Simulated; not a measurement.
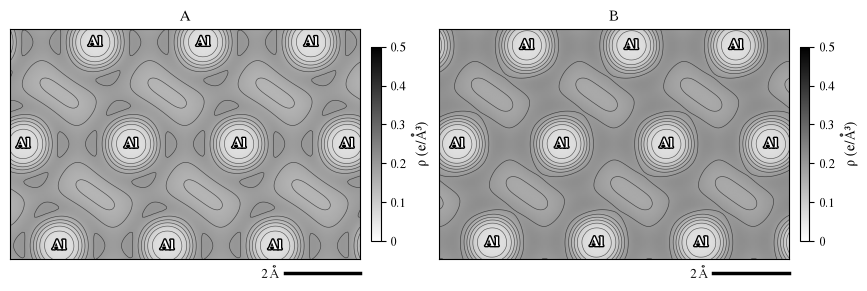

Al. The valence charge density (pseudo) of two cells that differ in size, on the (001) plane of each (indices in the axes of the calculation cell), at one length scale and on one colour scale; one has 16.2 and the other 17.8 Å³ an atom.

The calculation used an electronic-structure code, DFT r2SCAN, scalar-relativistic, plane waves, PAW.

The larger cell:

```
Al
1.0
    -1.64583    1.64583    1.64583
     1.64583   -1.64583    1.64583
     1.64583    1.64583   -1.64583
Al
1
Direct
  0.00000 0.00000 0.00000
```

The smaller cell: a = 2.762 Å, b = 2.762 Å, c = 2.762 Å, α = 109.47°, β = 109.47°, γ = 109.47°.

### Which is the denser cell? Describe the effect of the change.

Panel B is the smaller cell, by 9 % in volume. From the larger cell to the smaller, the shortest Al–Al contact goes from 2.85 to 2.76 Å, and the density at its midpoint from 0.19 to 0.21 e/Å³; the pressure goes from −6 to 0.0 GPa.

Time and hardware: of two timed runs behind this (r2SCAN single point), the shorter took 3.6 s of wall time and the longer 17 s, on one thread of Intel Xeon Platinum 8488C (Sapphire Rapids). The hosts were shared, and the program was a development build.
